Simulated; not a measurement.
## Single-point calculation of NiGe (part 2 of 2)

Continued. System: NiGe (slab, 32 atoms in the cell). Method: DFT PBEsol, scalar-relativistic, plane waves, PAW, no spin polarisation; cutoff 420 eV, 10×7×1 k-mesh, Gaussian smearing of 0.1 eV. The structure derives from an entry of the Crystallography Open Database. It belongs to a series of runs on one base structure; here: repeats removed: -2.

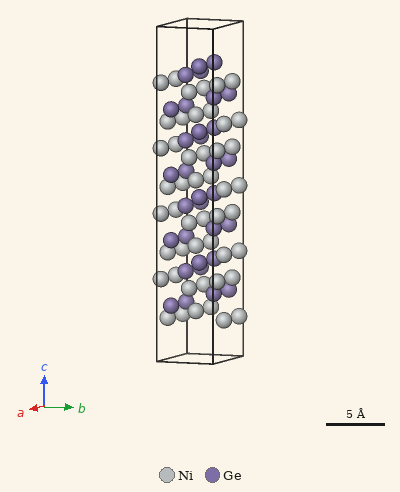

The input geometry (spheres-only view of the 2 × 1 repeat of the cell, with the vacuum cut short, seen slightly off an axis). An atom can appear more than once, as a periodic image.

Log, continued:
```
--- Per-component energies (eV) ---
  E_band       = -10060.054448
  E_kinetic    = 6364.458029
  E_local      = -1294507.250434  (includes V_loc(G=0)·N_el)
  E_nonlocal   = 16952.434488
  E_hartree    = 638706.366311
  E_xc         = -2565.602251
  E_vxc        = -2804.180058  (∫ρ·V_xc dr)
  E_paw        = -57233.836490  (= ΣΔE_a)
  E_vpaw       = -13477.221093  (= ΣTr[D̂ρ^β])
  E_aug_tail   = 0.013345  (compensation charges beyond the density's cutoff)
  E_efield     = 0.000280  (sawtooth field / dipole correction)
  E_vefield    = -1.046387  (∫n·V_field dr)
  E_ewald      = 531323.434659
  E_core_change = 17.843601  (= ΣΔE_core)
  E_smearing   = -0.060326  (= −TS)
  E_closure    = -0.000000  (closes the sum)
  Σ components = -160942.198788   (vs F -160942.198788, Δ=0.00e0)
--- Forces (eV/Å), atoms counted from 1 ---
  atom   1  Ni     0.00000000     0.04818161     1.67376365
  atom   2  Ni     0.00000000    -0.14978023     0.60095065
  atom   3  Ge     0.00000000     0.09873516    -1.28747796
  atom   4  Ge     0.00000000    -0.25994410    -0.77214622
  atom   5  Ni     0.00000000     0.13431859     0.00580361
  atom   6  Ni     0.00000000     0.03571995    -0.22958697
  atom   7  Ge     0.00000000     0.06780858     0.01798556
  atom   8  Ge     0.00000000    -0.00013695     0.00115081
  atom   9  Ni     0.00000000    -0.00507806     0.01534349
  atom  10  Ni     0.00000000     0.01863493     0.01896142
  atom  11  Ge     0.00000000     0.01523126    -0.01289831
  atom  12  Ge     0.00000000    -0.01738130    -0.00582355
  atom  13  Ni     0.00000000     0.00886261     0.02631911
  atom  14  Ni     0.00000000    -0.00523697    -0.03115331
  atom  15  Ge     0.00000000     0.00130095    -0.01948743
  atom  16  Ge     0.00000000     0.00315590    -0.01860285
  atom  17  Ni     0.00000000     0.01137907    -0.00249418
  atom  18  Ni     0.00000000    -0.00318960    -0.00342626
  atom  19  Ge     0.00000000     0.01941383     0.01251726
  atom  20  Ge     0.00000000    -0.01413849     0.04157363
  atom  21  Ni     0.00000000     0.00410312    -0.00554299
  atom  22  Ni     0.00000000    -0.00129353    -0.04472822
  atom  23  Ge     0.00000000    -0.01494463     0.06903905
  atom  24  Ge     0.00000000    -0.01820146     0.00808252
  atom  25  Ni     0.00000000    -0.02097945    -0.06335873
  atom  26  Ni     0.00000000    -0.02511188    -0.09313437
  atom  27  Ge     0.00000000     0.13101260    -0.00345963
  atom  28  Ge     0.00000000    -0.07957469     0.22477730
  atom  29  Ni     0.00000000     0.14811445    -0.33015343
  atom  30  Ni     0.00000000     0.23075478    -0.07052939
  atom  31  Ge     0.00000000     0.06468022     0.32690264
  atom  32  Ge     0.00000000    -0.42642355    -0.04920042
  max |Σ_I F_I| component: 3.35e-5 eV/Å
--- Stress (GPa, compression-positive) ---
       -1.202624       0.000000       0.000000
        0.000000      -1.501638      -0.077478
        0.000000      -0.077478      -0.851498
  P = ⅓ Tr σ = -1.1853 GPa (-11.853 kbar)
--- Band table (eV; the first three rows and the last of 24) ---
  k-point 0: bands = ["-95.2942", "-95.2886", "-95.2843", "-95.2820", "-95.2789", "-95.2775", "-95.2746", "-95.2686", "-95.2625", "-95.2520", ... 98 levels left out ..., "-16.5673", "-16.5665", "-16.5651", "-16.5641", "-16.5638", "-16.5600", "-16.5586", "-16.5554", "-16.5551", "-16.5532", "-16.5497", "-16.5473", "-16.5466", "-16.5465", "-16.5442", "-16.5398", "-16.5384", "-16.5360", "-16.5226", "-16.5119", "-16.5112", "-16.5098", "-16.5093", "-16.5055", "-16.5049", "-16.4973", "-16.4842", "-16.4491", "-16.4266",
      "-16.4137", "-16.4056", "-16.3959", "-16.3908", "-16.3787", "-16.3685", "-16.3684", "-5.1152", "-4.8993", "-4.5728", "-4.1291", "-3.5850", "-2.9750", "-2.3562", "-1.8807", "-0.5976", "-0.5058", "-0.3913", "-0.2565", "-0.2418", "-0.1116", "-0.0550", "0.6695", "1.4900", "1.5172", "1.7126", "2.0138", "2.3887", "2.4974", "2.9235", "3.1116", "3.5072", "3.7032", "3.9168", "4.0960", "4.2444", "4.2878", "4.2985", "4.3707", "4.3950",
      "4.4473", "4.4702", "4.4708", "4.5080", "4.5425", "4.5636", "4.5847", "4.6368", "4.7522", "4.7860", "4.8107", "4.8412", "4.8821", "4.9618", "5.0212", "5.0640", "5.1901", "5.2202", "5.2412", "5.2882", "5.3168", "5.3172", "5.3457", "5.3573", "5.4137", "5.4160", "5.4338", "5.4786", "5.5684", "5.6046", "5.6153", "5.6742", "5.7331", "5.7561", "5.7580", "5.8182", "5.8227", "5.8961", "5.9418", "5.9624",
      "5.9837", "5.9954", "6.0032", "6.0277", "6.0670", "6.0835", "6.1019", "6.1173", "6.1195", "6.1486", "6.1904", "6.1923", "6.2229", "6.2487", "6.2721", "6.2725", "6.3652", "6.4197", "6.4818", "6.6000", "6.6033", "6.6160", "6.6647", "6.7102", "6.7452", "6.8124", "6.8312", "6.8638", "6.9057", "7.1595", "7.2217", "7.2456", "7.2702", "7.3082", "7.4678", "7.6176", "7.7466", "7.7622", "8.0187", "8.3135",
      "8.4783", "8.9095", "8.9528", "8.9574", "9.0590", "9.4706", "9.5668", "9.6460", "10.1932", "10.3713", "10.7488", "11.0997", "11.1157", "11.1870", "11.7024", "11.8180", "11.8906", "11.9428", "12.2469", "12.3095", "12.3701", "12.4645", "12.4972", "12.5470", "12.5905", "12.7263", "12.7926", "12.9023", "13.3192", "13.3310", "13.5610", "13.6536", "13.8421", "13.8946", "13.9243", "13.9633", "14.0772", "14.4426", "14.5495", "14.6327",
      "14.7535", "14.7774", "14.8287", "15.0921", "15.1463", "15.1846", "15.4719", "15.5082", "15.5282", "15.5975", "15.6396"]
  k-point 1: bands = ["-95.2941", "-95.2887", "-95.2842", "-95.2819", "-95.2790", "-95.2774", "-95.2747", "-95.2685", "-95.2625", "-95.2520", ... 98 levels left out ..., "-16.5674", "-16.5666", "-16.5647", "-16.5646", "-16.5636", "-16.5589", "-16.5587", "-16.5557", "-16.5545", "-16.5526", "-16.5497", "-16.5470", "-16.5466", "-16.5465", "-16.5446", "-16.5397", "-16.5387", "-16.5358", "-16.5229", "-16.5119", "-16.5109", "-16.5097", "-16.5086", "-16.5057", "-16.5051", "-16.4974", "-16.4842", "-16.4494", "-16.4266",
      "-16.4136", "-16.4056", "-16.3957", "-16.3910", "-16.3785", "-16.3685", "-16.3682", "-5.0103", "-4.7959", "-4.4726", "-4.0350", "-3.5033", "-2.9222", "-2.3801", "-2.0332", "-0.9977", "-0.9498", "-0.7500", "-0.6085", "-0.4309", "-0.3121", "-0.2148", "0.4654", "1.9288", "1.9737", "2.2087", "2.2736", "2.5625", "2.6589", "2.8527", "3.2258", "3.4488", "3.6060", "3.8502", "4.0456", "4.0921", "4.2859", "4.3491", "4.4299", "4.4848",
      "4.5206", "4.5595", "4.5632", "4.5944", "4.6038", "4.6141", "4.6740", "4.6860", "4.7091", "4.7560", "4.7777", "4.9212", "4.9361", "5.0092", "5.0468", "5.1366", "5.1389", "5.1904", "5.2352", "5.2632", "5.2881", "5.3523", "5.3527", "5.4161", "5.4215", "5.4252", "5.4425", "5.5110", "5.5521", "5.5830", "5.6237", "5.6335", "5.6875", "5.7059", "5.7461", "5.7512", "5.8057", "5.8258", "5.8699", "5.9164",
      "5.9544", "5.9850", "5.9898", "6.0244", "6.0436", "6.0587", "6.0994", "6.1187", "6.1383", "6.1559", "6.2024", "6.2045", "6.2235", "6.2622", "6.2823", "6.2978", "6.3649", "6.4159", "6.4797", "6.5308", "6.5919", "6.6542", "6.6686", "6.7047", "6.7787", "6.7979", "6.8502", "6.9009", "6.9342", "7.2090", "7.2276", "7.2877", "7.3682", "7.5038", "7.5420", "7.6418", "7.8294", "7.9648", "8.0156", "8.4153",
      "8.4978", "8.7515", "8.9521", "9.1139", "9.5791", "9.7872", "9.8685", "10.0048", "10.2060", "10.4887", "10.6045", "11.0541", "11.1735", "11.4215", "11.6427", "11.7322", "11.8915", "12.0300", "12.1299", "12.2446", "12.3200", "12.3473", "12.4628", "12.4796", "12.5131", "12.5723", "12.5971", "12.8128", "12.8381", "13.0521", "13.1820", "13.2918", "13.4121", "13.4870", "13.5754", "13.6250", "14.1511", "14.2668", "14.3275", "14.4050",
      "14.5485", "14.6553", "14.7102", "14.7927", "15.0481", "15.2479", "15.4702", "15.5395", "15.6432", "15.7512", "15.8151"]
  k-point 2: bands = ["-95.2940", "-95.2889", "-95.2842", "-95.2816", "-95.2794", "-95.2770", "-95.2751", "-95.2683", "-95.2627", "-95.2520", ... 98 levels left out ..., "-16.5671", "-16.5664", "-16.5657", "-16.5637", "-16.5632", "-16.5588", "-16.5571", "-16.5563", "-16.5530", "-16.5519", "-16.5493", "-16.5466", "-16.5464", "-16.5463", "-16.5455", "-16.5395", "-16.5393", "-16.5355", "-16.5234", "-16.5120", "-16.5103", "-16.5096", "-16.5073", "-16.5062", "-16.5054", "-16.4975", "-16.4841", "-16.4500", "-16.4265",
      "-16.4133", "-16.4057", "-16.3953", "-16.3914", "-16.3782", "-16.3684", "-16.3678", "-4.6986", "-4.4899", "-4.1786", "-3.7666", "-3.2961", "-2.8976", "-2.7517", "-2.4687", "-1.6104", "-1.5260", "-1.2572", "-1.0819", "-0.8425", "-0.6314", "-0.5028", "0.1168", "1.8993", "2.2393", "2.6520", "2.8476", "3.0390", "3.2168", "3.2889", "3.3289", "3.3750", "3.6328", "3.8014", "4.0994", "4.2014", "4.3660", "4.4289", "4.4474", "4.5445",
      "4.5728", "4.6471", "4.6610", "4.7059", "4.7214", "4.7423", "4.7564", "4.7866", "4.8026", "4.8105", "4.8218", "4.8892", "4.9307", "4.9730", "5.0171", "5.1099", "5.1256", "5.1894", "5.2027", "5.2815", "5.2930", "5.3805", "5.3811", "5.4459", "5.4566", "5.4670", "5.4910", "5.5267", "5.5437", "5.5621", "5.5781", "5.6012", "5.6038", "5.6170", "5.6425", "5.7069", "5.7283", "5.7740", "5.8290", "5.8631",
      "5.8878", "5.8950", "5.9670", "5.9773", "6.0140", "6.0419", "6.1300", "6.1462", "6.1520", "6.1587", "6.2133", "6.2156", "6.2316", "6.2733", "6.2900", "6.3168", "6.3536", "6.3760", "6.4303", "6.4762", "6.5379", "6.5836", "6.6070", "6.7343", "6.7491", "6.8315", "6.8939", "6.9580", "7.0139", "7.1272", "7.3396", "7.5300", "7.5986", "7.6816", "7.8458", "8.1660", "8.2032", "8.2406", "8.5419", "8.6316",
      "9.0044", "9.0791", "9.4720", "9.5642", "9.8709", "10.0454", "10.1814", "10.5698", "10.7312", "10.7903", "10.8509", "11.0556", "11.0977", "11.1561", "11.2077", "11.2591", "11.6126", "11.7526", "11.7987", "11.8315", "11.9102", "12.0033", "12.0743", "12.1192", "12.1796", "12.2400", "12.3049", "12.3403", "12.5804", "12.6360", "12.7411", "12.8770", "12.9437", "13.0667", "13.0745", "13.6746", "13.9477", "13.9888", "14.0574", "14.1838",
      "14.2046", "14.3212", "14.4705", "14.5562", "14.6440", "14.9285", "15.0628", "15.1518", "15.3291", "15.5553", "15.6907"]
  k-point 23: bands = ["-95.2936", "-95.2887", "-95.2840", "-95.2813", "-95.2796", "-95.2763", "-95.2756", "-95.2682", "-95.2628", "-95.2519", ... 98 levels left out ..., "-16.5643", "-16.5632", "-16.5617", "-16.5607", "-16.5602", "-16.5588", "-16.5579", "-16.5548", "-16.5546", "-16.5508", "-16.5505", "-16.5487", "-16.5480", "-16.5433", "-16.5392", "-16.5372", "-16.5365", "-16.5260", "-16.5256", "-16.5123", "-16.5078", "-16.5054", "-16.5052", "-16.4934", "-16.4894", "-16.4880", "-16.4783", "-16.4705", "-16.4327",
      "-16.4114", "-16.4065", "-16.3916", "-16.3892", "-16.3758", "-16.3714", "-16.3581", "-1.4984", "-1.4961", "-1.3771", "-1.3725", "-1.2437", "-1.2292", "-1.1338", "-1.0646", "-1.0639", "-1.0310", "-1.0253", "-1.0011", "-0.9000", "-0.7677", "-0.4385", "0.0208", "1.7310", "1.7409", "2.0309", "2.0382", "2.1437", "2.1580", "2.3430", "2.3906", "2.5152", "2.5307", "2.6883", "2.6936", "2.8195", "2.8586", "3.1055", "3.8350", "4.3342",
      "4.3579", "4.4940", "4.5312", "4.5765", "4.6089", "4.6501", "4.6805", "4.7113", "4.7162", "4.7262", "4.7924", "4.7946", "4.8478", "4.8608", "4.8620", "4.8959", "4.8977", "4.9386", "4.9520", "4.9685", "4.9968", "5.0135", "5.0511", "5.0645", "5.0985", "5.3225", "5.3368", "5.4885", "5.4948", "5.5064", "5.5096", "5.5447", "5.5628", "5.5775", "5.6094", "5.6391", "5.6603", "5.6794", "5.6925", "5.7823",
      "5.8000", "5.8337", "5.9579", "6.0700", "6.1429", "6.1465", "6.1668", "6.1757", "6.1852", "6.1864", "6.1961", "6.2052", "6.2155", "6.2310", "6.2418", "6.2497", "6.2549", "6.3272", "6.3408", "6.4161", "6.4230", "6.4251", "6.4382", "6.4651", "6.4877", "6.4948", "6.5208", "6.5257", "6.5501", "6.5758", "6.5880", "6.6014", "6.6112", "6.6797", "6.9096", "7.1021", "7.2713", "7.3252", "7.5268", "7.8274",
      "7.8832", "8.2516", "8.4059", "8.5279", "8.6001", "8.7264", "8.8724", "9.1265", "9.1959", "9.3766", "9.5538", "9.8448", "9.9994", "10.1130", "10.3627", "10.7492", "11.1032", "11.2177", "11.2851", "11.4542", "11.5161", "11.5402", "11.5408", "11.6508", "11.6708", "11.8437", "12.1898", "12.2500", "12.6003", "12.6419", "12.8109", "12.8521", "13.1089", "13.2231", "13.7379", "13.8830", "14.0621", "14.2768", "14.3528", "14.5930",
      "14.6014", "14.7846", "14.8031", "15.0926", "15.1558", "15.2933", "15.3314", "15.4311", "15.5018", "15.6094", "15.6326"]
```

Results in brief:

- outcome: converged
- electrons treated: 512
- free energy: −160942.1988 eV
- work function, top face: 4.65 eV
- work function, bottom face: 4.19 eV
- Fermi energy: 8.001 eV
- gap on the k-point mesh: none (metallic)
- work function (upper face): 4.65 eV
- largest force (length of the vector): 1.674 eV/Å
- hardware: 4 threads of Intel Xeon (Granite Rapids), 32 GiB of memory available, shared host
- wall time: 2.8 min (CPU time 11 min)
- peak memory: 5.9 GiB

Remarks:

The program warns: the exchange-correlation potential is rough where the density is thin. The run has no spin polarisation, so a magnetic state may lie lower.
